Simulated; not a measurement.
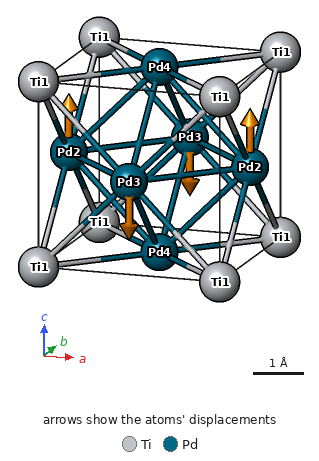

The lowest optical mode of crystalline TiPd3, space group Pm-3m (No. 221), at the zone centre. Displacements are drawn as orange arrows; their common scale and sign are arbitrary. The picture is a ball-and-stick view of the cell of the calculation, seen slightly off an axis.

Computed with DFT LDA, scalar-relativistic, plane waves, PAW.

The input:
```yaml
crystal:
  lattice:
    - [3.8340184224, 0.0, 0.0]
    - [0.0, 3.8340184224, 0.0]
    - [0.0, 0.0, 3.8340184224]
  atoms:
    - { symbol: Ti, position: [0.0, 0.0, 0.0] }
    - { symbol: Pd, position: [0.0, 0.5, 0.5] }
    - { symbol: Pd, position: [0.5, 0.0, 0.5] }
    - { symbol: Pd, position: [0.5, 0.5, 0.0] }
basis:
  ecutwfc: 420
kpoints:
  mp_grid: { grid: [12, 12, 12] }
hamiltonian:
  xc: lda
scf:
  occupations: { method: fermi_dirac, width: 0.15 }
output:
  eigenvalues: true
phonons:
  method: dfpt
  eigenvectors: true
```

Launched with:
```bash
dft run input.yaml --threads 1 --pin off --max-ram 3072MiB --backend cpu --events-out ev --progress --plain --runs-dir out
```

The frequencies depend somewhat on the k-mesh and the smearing.

Question: Is this crystal at a minimum with respect to the drawn distortion?

Answer: Yes: this softest mode has a real frequency, and so have all others here. That speaks for this wave vector alone: the rest of the zone isn't judged here. This is the T₂u mode (triply degenerate; one member of the set is drawn) at 146 cm⁻¹, the lowest optical level, silent by symmetry (neither infrared- nor Raman-active). The Ti atoms stay at rest; atoms of one kind move against one another, with no net shift of their sublattice.

A run of the LDA phonon calculation behind this took 7.2 min on one thread of Arm Neoverse V2, with a peak memory of 2 GiB. The host was shared with other jobs. The program was a development build.
